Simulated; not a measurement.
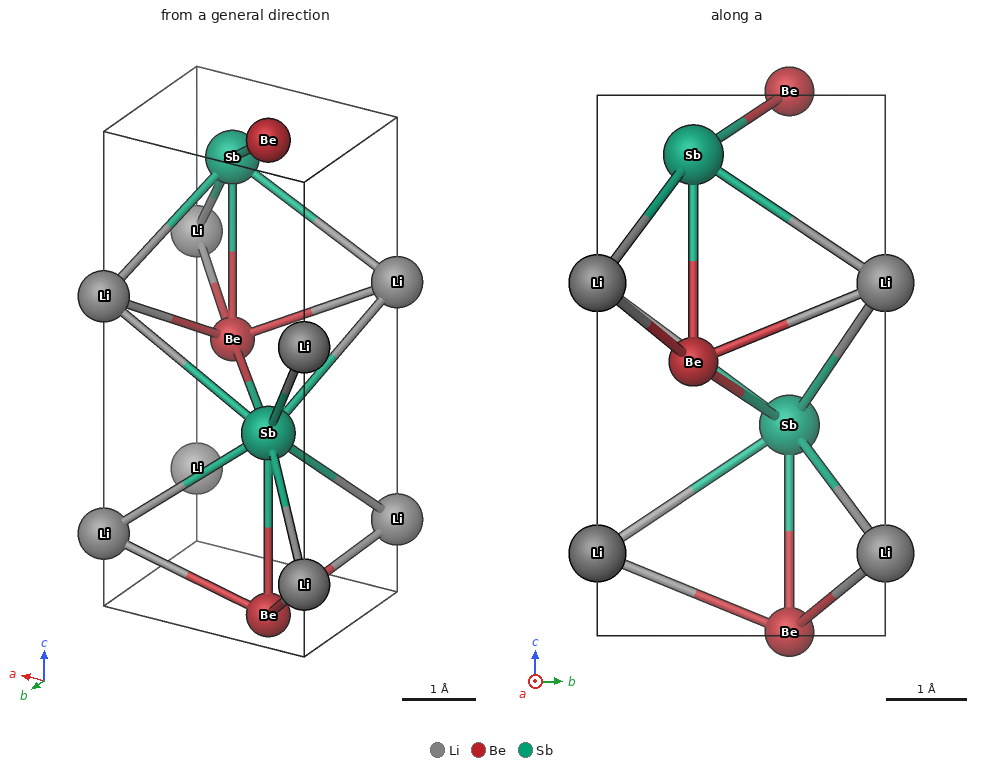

View from a general direction and along the a axis, drawn as a ball-and-stick model. The outline marks the conventional unit cell.

Cell dimensions are a = 4.165 Å, b = 4.165 Å, c = 6.771 Å, α = 90.00°, β = 90.00°, γ = 120.00°.

**Determine the stoichiometry.**

LiBeSb. The cell holds 2 Li, 2 Be, 2 Sb, counting shared atoms by their share.

**Determine the space group.**

P6_3mc (No. 186), with Li on 2a, Be on 2b and Sb on 2b.

**Describe the bonded network.**

The bonds build a three-dimensional framework.

The cell started as a structure as deposited in the Crystallography Open Database. This is the structure after a relaxation with the program, DFT PBE, scalar-relativistic, plane waves, PAW.

Time and hardware: a run of the PBE cell relaxation behind this (6 atoms in its input) took 26 s of wall time on one thread of Intel Xeon 6975P-C (Granite Rapids). The host was shared, so the time is rough. The program was a development build.
